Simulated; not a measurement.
System: a (001) slab cut from GeAs (I4mm), ended by Ge above and As below, 8 atoms in the cell. Starting structure of the relaxation:

```xyz
8
Lattice="3.7327 0.0000 0.0000 0.0000 3.7327 0.0000 0.0000 0.0000 24.5510" Properties=species:S:1:pos:R:3 pbc="T T T"
As    0.0000    0.0000    7.5000
Ge    1.8664    1.8664    7.9918
As    1.8664    1.8664   10.5197
Ge    0.0000    0.0000   11.0115
As    0.0000    0.0000   13.5395
Ge    1.8664    1.8664   14.0312
As    1.8664    1.8664   16.5592
Ge    0.0000    0.0000   17.0510
```

DFT PBE, scalar-relativistic, plane waves, PAW, no spin polarisation, 9×9×1 k mesh, 420 eV cutoff, Gaussian smearing of 0.1 eV.

What does the potential across the slab give for the work function?

The work function is 4.38 eV at the right face and 5.39 eV at the left. The vacuum level is 1.00 eV higher at the left than at the right, so the slab carries a dipole along its normal; the ramp in the vacuum, at or near the edge of the plot, is the dipole correction that keeps each side flat. The outermost atoms are 10.2 Å apart, which leaves 14.4 Å of vacuum in a cell 24.6 Å high.

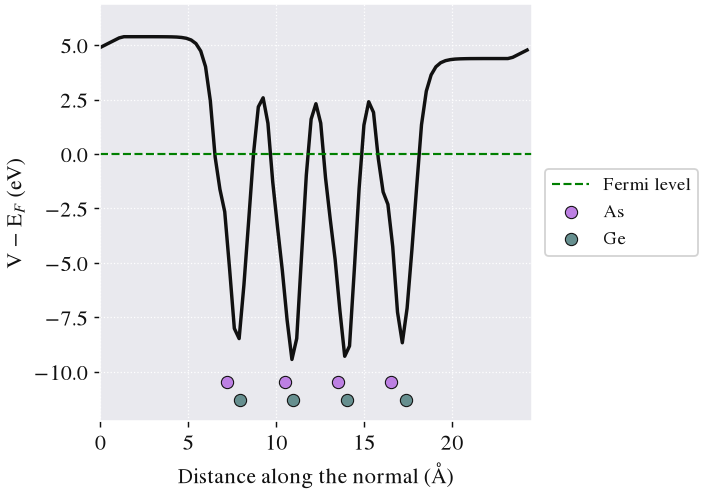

Plane-averaged electrostatic potential energy of an electron across the slab; circles at the bottom mark the heights of the atoms (positions after relaxation).

Timing: the PBE relaxation behind this (8 atoms in its input) took 5.8 min (wall time) on one thread (processor not recorded). The program was a development build.
